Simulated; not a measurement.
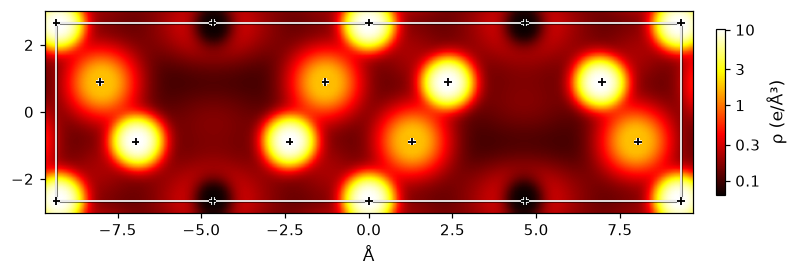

The valence electron density on a plane through atoms (crosses mark nuclei in the plane).

Level of theory: DFT PBE, scalar-relativistic, plane waves, PAW.

Candidates:
A. Ti3AlC2, a = 3.08 Å, b = 3.08 Å, c = 18.66 Å, α = 90.00°, β = 90.00°, γ = 120.00°. Space group P6₃/mmc; computed without spin polarisation.
B. Ti12H (slab), a = 5.88 Å, b = 5.88 Å, c = 23.65 Å, α = 90.00°, β = 90.00°, γ = 120.00°. Computed without spin polarisation.
C. BaSn5, a = 5.44 Å, b = 5.44 Å, c = 7.23 Å, α = 90.00°, β = 90.00°, γ = 120.00°. Space group P6/mmm; a structure from a database of computed crystals, not necessarily the ambient phase.

Q: Which system is this?

A: Candidate A: Ti3AlC2 on the (110) plane of the conventional cell, which holds Ti, Al and C. Ti–C (2.08 Å): the density is about 0.61 e/Å³ at the midpoint. Ti–Al (2.91 Å): ρ at the midpoint is about 0.19 e/Å³.

Time and hardware: 3 timed runs behind this (inputs of 6 to 13 atoms) took 35 s to 6.3 min of wall time each, on 2 to 4 threads of Arm Neoverse V1 or Arm Neoverse V2. The hosts were shared, and the program was a development build.
